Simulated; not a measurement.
AlIn₂N₃: several calculations on one system

**1. Relaxation**

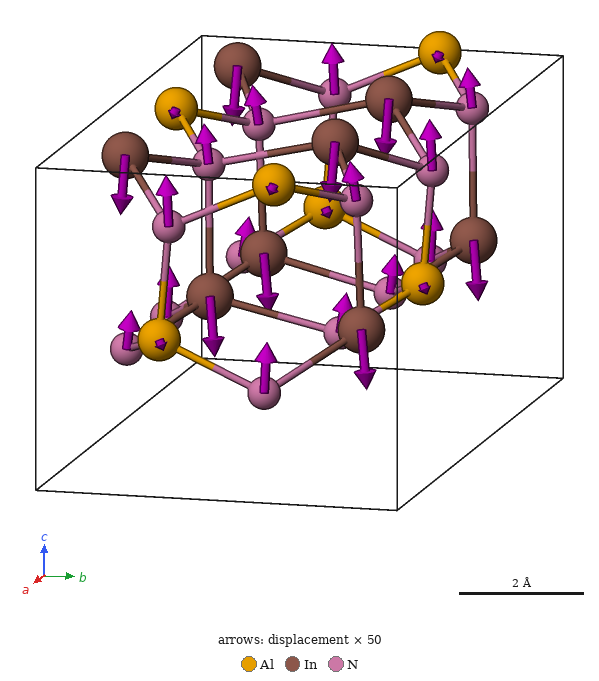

This is a relaxation of solid AlIn2N3 (set up in Cmc2_1). The starting structure is drawn; purple arrows show the displacements (the part carried along by the change of the cell is left out), 50 times their true length.

Style: ball-and-stick. Shown: the conventional cell (2 times the calculation's cell), slightly off an axis. Lengths and directions refer to the drawn axes.

Case: biaxial strain in the a-b plane of +3.0 %; c and atoms relaxed.

These are results of an electronic-structure code, DFT r2SCAN, scalar-relativistic, plane waves, PAW, not measurements.

Input
```yaml
crystal:
  lattice:
    - [5.2565694848, -3.0248829139, 0.0]
    - [5.2565694848, 3.0248829139, 0.0]
    - [0.0, 0.0, 5.3437302423]
  atoms:
    - { symbol: Al, position: [0.3411806367, 0.6588193633, 0.9885341875] }
    - { symbol: Al, position: [0.6588193633, 0.3411806367, 0.4885341875] }
    - { symbol: In, position: [0.9887494502, 0.3352002581, 0.9829997664] }
    - { symbol: In, position: [0.6647997419, 0.0112505498, 0.9829997664] }
    - { symbol: In, position: [0.0112505498, 0.6647997419, 0.4829997664] }
    - { symbol: In, position: [0.3352002581, 0.9887494502, 0.4829997664] }
    - { symbol: "N", position: [0.9690152248, 0.3331352016, 0.3881132929] }
    - { symbol: "N", position: [0.6668647984, 0.0309847752, 0.3881132929] }
    - { symbol: "N", position: [0.0309847752, 0.6668647984, 0.8881132929] }
    - { symbol: "N", position: [0.3331352016, 0.9690152248, 0.8881132929] }
    - { symbol: "N", position: [0.3679072008, 0.6320927992, 0.3412396939] }
    - { symbol: "N", position: [0.6320927992, 0.3679072008, 0.8412396939] }
basis:
  ecutwfc: 500
kpoints:
  mp_grid: { grid: [6, 6, 6] }
hamiltonian:
  xc: r2scan
scf:
  occupations: { method: gaussian, width: 0.02 }
output:
  forces: true
  stress: true
  eigenvalues: true
relax:
  adjacent_minimum: "off"
  f_tol: 0.008
  max_steps: 40
  cell: { stress_tol: 0.015, fix: [a, b, gamma] }
```

Run as
```bash
dft run input.yaml --threads 2 --pin off --max-ram 5120MiB --backend cpu --events-out ev --progress --plain --runs-dir out
```

Question: What did the optimiser do to the structure, and how much energy did it gain?

Answer: Over 4 accepted moves (5 points after the start) the energy falls by 16.4 meV per cell of the calculation. Largest force component: 0.24 eV/Å at the start, 0.0035 eV/Å at the end. Pressure: −6.16 GPa at the start and −5.84 GPa at the end. At 1 point the geometry stayed and the basis and grid were re-selected for the new cell (energy shift of 0.2 meV per cell of the calculation at most each time). The largest moves relative to the cell, 0.020 Å, are those of In3, In4, In5 and In6. In4 goes along −c. By element the largest moves are In 0.020 Å, N 0.017 Å, Al 0.004 Å. Cell: a unchanged at 10.513 Å, b unchanged at 6.050 Å, c 5.344 → 5.320 Å (−0.4 %). Volume −0.4 %. Near-neighbour distances that change, for instance: In3–N7 2.169 → 2.192 Å, In3–N12 2.205 → 2.192 Å, Al1–N11 1.892 → 1.904 Å, Al1–N12 1.928 → 1.918 Å. The space group stays Cmc2_1 (No. 36).

**2. Relaxation**

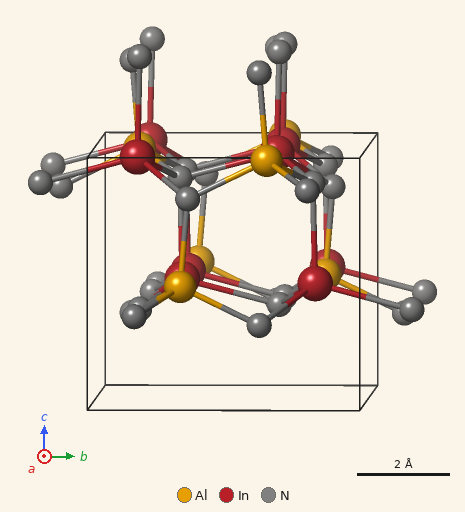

This is the input geometry for a relaxation of crystalline AlIn2N3 (set up in Cmc2_1). The picture is a ball-and-stick view of the conventional cell (2 times the calculation's cell), seen from a free direction. Lengths and directions refer to the drawn axes.

Theory: DFT r2SCAN, scalar-relativistic, plane waves, PAW.

Input
```yaml
crystal:
  lattice:
    - [5.1481021059, -2.9628729689, 0.0]
    - [5.1481021059, 2.9628729689, 0.0]
    - [0.0, 0.0, 5.500038]
  atoms:
    - { symbol: Al, position: [0.341243, 0.658757, 0.989218] }
    - { symbol: Al, position: [0.658757, 0.341243, 0.489218] }
    - { symbol: In, position: [0.988295, 0.335413, 0.987121] }
    - { symbol: In, position: [0.664587, 0.011705, 0.987121] }
    - { symbol: In, position: [0.011705, 0.664587, 0.487121] }
    - { symbol: In, position: [0.335413, 0.988295, 0.487121] }
    - { symbol: "N", position: [0.968855, 0.332959, 0.385637] }
    - { symbol: "N", position: [0.667041, 0.031145, 0.385637] }
    - { symbol: "N", position: [0.031145, 0.667041, 0.885637] }
    - { symbol: "N", position: [0.332959, 0.968855, 0.885637] }
    - { symbol: "N", position: [0.368643, 0.631357, 0.337266] }
    - { symbol: "N", position: [0.631357, 0.368643, 0.837266] }
basis:
  ecutwfc: 500
kpoints:
  mp_grid: { grid: [6, 6, 6] }
hamiltonian:
  xc: r2scan
scf:
  occupations: { method: gaussian, width: 0.02 }
output:
  forces: true
  stress: true
  eigenvalues: true
  write_density: true
  write_potential: true
  elf: true
  volumetric_format: npy
relax:
  adjacent_minimum: "off"
  f_tol: 0.005
  max_steps: 80
  cell: { stress_tol: 0.05 }
```

Run as
```bash
dft run input.yaml --threads 2 --pin off --max-ram 5120MiB --backend cpu --events-out ev --progress --plain --runs-dir out
```

Predict the outcome.

The largest moves relative to the cell, 0.005 Å, are those of N11 and N12. N11 goes along [0 2 3]. By element the largest moves are N 0.005 Å, In 0.002 Å, Al 0.002 Å. Cell: a 10.296 → 10.207 Å (−0.9 %), b 5.926 → 5.874 Å (−0.9 %), c 5.500 → 5.442 Å (−1.1 %). Volume −2.8 %. Near-neighbour distances that change, for instance: In3–N12 2.189 → 2.165 Å, In3–N10 2.183 → 2.161 Å, In3–N7 2.195 → 2.175 Å, Al1–N11 1.921 → 1.905 Å. The space group stays Cmc2_1 (No. 36). After 4 accepted moves (5 points after the start) the energy has fallen by 65.6 meV per cell of the calculation. The largest force component goes from 0.071 to 0.002 eV/Å. Pressure: −4.32 GPa at the start and 0.00 GPa at the end. At 1 point the geometry stayed and the basis and grid were re-selected for the new cell (energy shift of 1.2 meV per cell of the calculation at most each time). The run took 4 min on 2 threads of Intel(R) Xeon(R) Platinum 8259CL CPU @ 2.50GHz (Skylake/Cascade Lake), on a shared host, peak memory 1.1 GiB.

After the run, drawn alike:

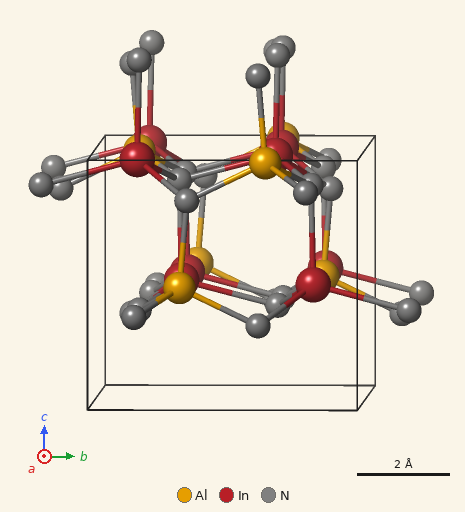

**3. A change**

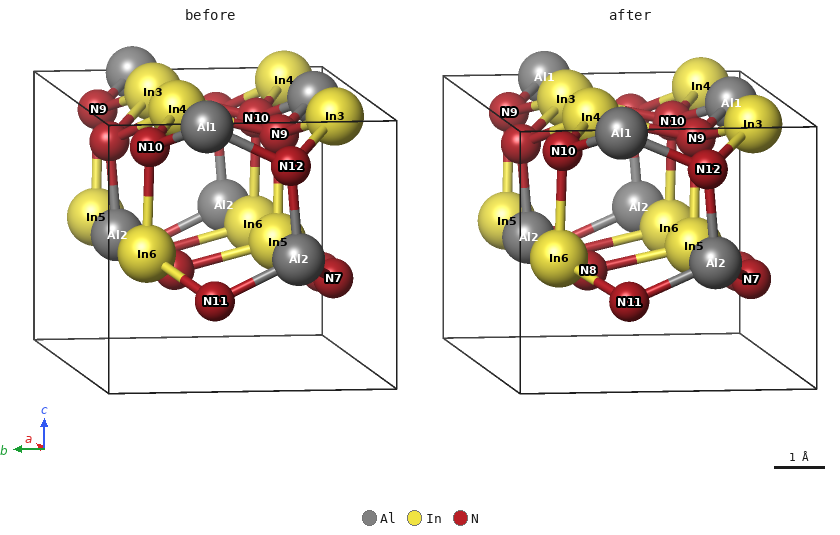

Left: crystalline AlIn₂N₃ (set up in Cmc2_1). Right: the same structure after one change, at the same scale. The picture is a ball-and-stick view of the conventional cell (2 times the calculation's cell), seen from a free direction. Lengths and directions refer to the drawn axes.

These are results of DFT r2SCAN, scalar-relativistic, plane waves, PAW, not measurements. Settings: plane-wave cutoff 500 eV; k-point mesh 6 × 6 × 6; occupations gaussian; smearing width 0.02 eV; no spin polarisation.

Q: What distinguishes the right structure from the left one?

A: Biaxial strain in the a–b plane, +3.0 %, is applied. The c axis and the atoms are relaxed.

Q: And its effect?

A: The drawn cell changes as follows: a 10.207 → 10.513 Å (+3.0 %), b 5.874 → 6.050 Å (+3.0 %), c 5.442 → 5.320 Å (−2.2 %); the volume changes by +3.7 %. The largest moves relative to the cell, 0.040 Å, are those of In3, In4, In5 and In6. In6 goes roughly along −c. Largest moves by element: In 0.040 Å, N 0.035 Å, Al 0.007 Å. Near-neighbour distances before and after: In–N 2.162 → 2.192 to 2.204 Å, Al–N 1.892 → 1.918 to 1.927 Å, In–N 2.175 → 2.192 Å. The space group stays Cmc2_1 (No. 36). The energy rises by 23.3 meV per atom. Pressure: 0.0 GPa before, −5.8 GPa after. The principal stresses (compression positive) are −8.6 GPa along b, −8.8 GPa along a, none along the third axis.
